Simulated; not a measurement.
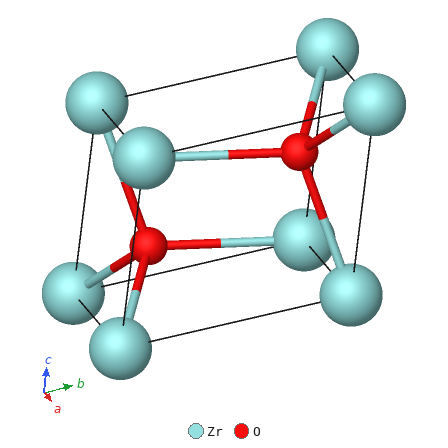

System: a slab cut from ZrO₂ (slab content Zr₁₁O₂₂), space group Fm-3m (No. 225). The picture shows the bulk cell.

The given structure:
```
CELL_PARAMETERS angstrom
0.00000 2.54472 2.54472
2.54472 0.00000 2.54472
2.54472 2.54472 0.00000
ATOMIC_POSITIONS crystal
Zr 0.00000 0.00000 0.00000
O 0.25000 0.25000 0.25000
O 0.75000 0.75000 0.75000
```

Input of one of the runs behind the figure:
```
crystal:
  lattice:
    - [3.5987746912, 0.0, 0.0]
    - [0.0, 8.8151616927, 0.0]
    - [0.0, 0.0, 25.3887676837]
  atoms:
    - { symbol: Zr, position: [0.5, 0.6666666667, 0.2954062243] }
    - { symbol: O, position: [0.5, 0.4166666667, 0.2954062243] }
    - { symbol: O, position: [0.5, 0.9166666667, 0.2954062243] }
    - { symbol: Zr, position: [0.0, 0.3333333333, 0.3363249794] }
    - { symbol: O, position: [0.0, 0.0833333333, 0.3363249794] }
    - { symbol: O, position: [0.0, 0.5833333333, 0.3363249794] }
    - { symbol: Zr, position: [0.5, 0.0, 0.3772437346] }
    - { symbol: O, position: [0.5, 0.75, 0.3772437346] }
    - { symbol: O, position: [0.5, 0.25, 0.3772437346] }
    - { symbol: Zr, position: [0.0, 0.6666666667, 0.4181624897] }
    - { symbol: O, position: [0.0, 0.4166666667, 0.4181624897] }
    - { symbol: O, position: [0.0, 0.9166666667, 0.4181624897] }
    - { symbol: Zr, position: [0.5, 0.3333333333, 0.4590812449] }
    - { symbol: O, position: [0.5, 0.0833333333, 0.4590812449] }
    - { symbol: O, position: [0.5, 0.5833333333, 0.4590812449] }
    - { symbol: Zr, position: [0.0, 0.0, 0.5] }
    - { symbol: O, position: [0.0, 0.75, 0.5] }
    - { symbol: O, position: [0.0, 0.25, 0.5] }
    - { symbol: Zr, position: [0.5, 0.6666666667, 0.5409187551] }
    - { symbol: O, position: [0.5, 0.4166666667, 0.5409187551] }
    - { symbol: O, position: [0.5, 0.9166666667, 0.5409187551] }
    - { symbol: Zr, position: [0.0, 0.3333333333, 0.5818375103] }
    - { symbol: O, position: [0.0, 0.0833333333, 0.5818375103] }
    - { symbol: O, position: [0.0, 0.5833333333, 0.5818375103] }
    - { symbol: Zr, position: [0.5, 0.0, 0.6227562654] }
    - { symbol: O, position: [0.5, 0.75, 0.6227562654] }
    - { symbol: O, position: [0.5, 0.25, 0.6227562654] }
    - { symbol: Zr, position: [0.0, 0.6666666667, 0.6636750206] }
    - { symbol: O, position: [0.0, 0.4166666667, 0.6636750206] }
    - { symbol: O, position: [0.0, 0.9166666667, 0.6636750206] }
    - { symbol: Zr, position: [0.5, 0.3333333333, 0.7045937757] }
    - { symbol: O, position: [0.5, 0.0833333333, 0.7045937757] }
    - { symbol: O, position: [0.5, 0.5833333333, 0.7045937757] }
basis:
  ecutwfc: 500
kpoints:
  mp_grid: { grid: [7, 3, 1] }
hamiltonian:
  xc: r2scan
scf:
  occupations: { method: gaussian, width: 0.05 }
output:
  forces: true
  eigenvalues: true
  write_density: true
  write_potential: true
  elf: true
  volumetric_format: npy
relax:
  adjacent_minimum: "off"
  f_tol: 0.02
  max_steps: 60
efield:
  axis: 3
  dipole_correction: true
  ramp_width: 0.04
```

Command:
```bash
dft run input.yaml --threads 4 --pin off --max-ram 10240MiB --backend cpu --events-out ev --progress --plain --runs-dir out
```

How it was computed, with an electronic-structure code: spacing and rumpling of the atomic planes of a slab cut from the relaxed bulk cell along the Miller plane (conventional indices), bottom to top, after all atoms relax, plane waves with PAW datasets, Γ-centred k mesh. Level: r2SCAN, no spin polarisation.

space group in which the indices count 225; Miller index h 2; Miller index k 1; Miller index l 1; top plane ZrO2; bottom plane ZrO2; planes 11; surface cell (1, 1); slab thickness as cut 10.39 Å; vacuum 15 Å; surface area 31.72 Å²; surface a 3.599 Å; surface b 8.815 Å; surface angle 90 °; slab atoms 33; wave cutoff 500 eV; k mesh 7×3×1; occupations Gaussian; smearing width 0.05 eV; boundary dipole corrected.

What does the calculation give for the spacing change of each pair of planes? The cases: 1–2; 2–3; 3–4; 4–5; 5–6; 6–7; 7–8; 8–9; 9–10; 10–11.

The least value, −0.180 Å, is that of 1–2 and 10–11, and the largest, 0.075 Å, that of 3–4 and 8–9.

```tsv
pair of planes	spacing change (Å)	spacing to next (Å)
1–2	-0.180	0.859
2–3	0.027	1.066
3–4	0.075	1.114
4–5	0.024	1.063
5–6	-0.011	1.028
6–7	-0.011	1.028
7–8	0.024	1.063
8–9	0.075	1.114
9–10	0.027	1.066
10–11	-0.180	0.859
```

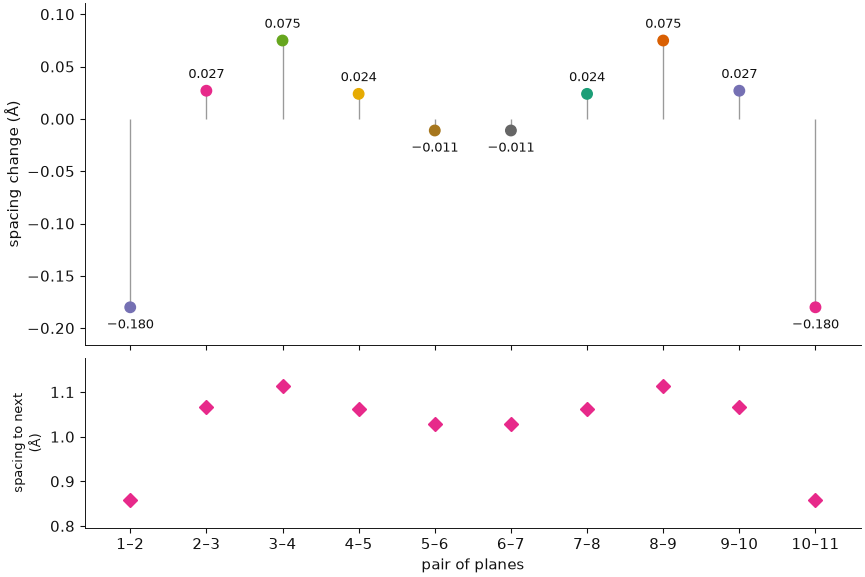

Keep in mind: odd k mesh can miss points on the zone edge; xc potential rough in thin density.

Wall times with 33 atoms in the input, where recorded: r2SCAN single point, 32 s; r2SCAN relaxation, 4 min. They ran on 4 threads of AMD EPYC 9R45 (Zen 5). Each time covers all that its run computed. The hosts were shared with other jobs. The program was a development build.
